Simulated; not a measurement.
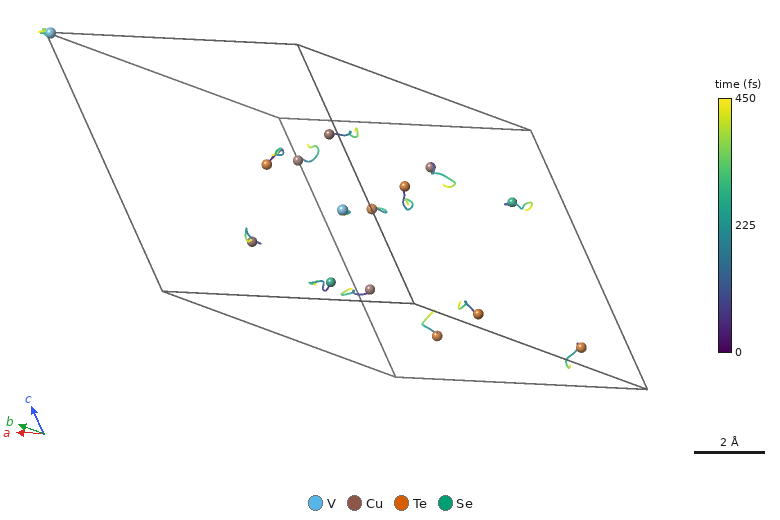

First-principles dynamics of VCu3Te3Se with a Cu vacancy (15 atoms in the cell, charge -1), 450 fs long. It starts from the last geometry of an earlier run, with fresh velocities. Lines trace each atom's path, coloured by time; spheres stand at the starting positions. Seen from a free direction in the reduced simulation cell.

Computed with DFT PBE, scalar-relativistic, plane waves, PAW. Run with plane-wave cutoff 420 eV; k-point mesh 1 × 1 × 1; Fermi-Dirac smearing 0.05 eV; Nosé-Hoover thermostat (NVT); set temperature 650 K; time step 3 fs; thermostat time 100.0 fs.

### Describe the motion.

In the second half of the run the atoms are, in the root-mean-square, this far from where they began (common drift taken out): Cu 0.68 Å, Se 0.56 Å, Te 0.52 Å, V 0.24 Å. Against the typical shortest distance between atoms in the first frame, about 2.5 Å these are large excursions, but over 450 fs one can't yet tell strong vibration from the start of diffusion. Over the second half the temperature averages 653 K (spread ±95 K). The potential energy in the second half lies on average 58.0 meV per atom above the first frame.

Limits of the set-up: the periodic images lie only 8.2 Å apart, so the values are limited by the cell's size; the cell is charged, on a uniform background, and energies carry no finite-size correction.

Timing: a run of the PBE dynamics calculation behind this (15 atoms in its input) took 10 min (wall time) on one thread of Arm Neoverse V2. Launch command: `dft run input.yaml --threads 1 --pin off --max-ram 3072MiB --backend cpu --events-out ev --progress --plain --runs-dir out`. The host was shared with other jobs. The program was a development build.
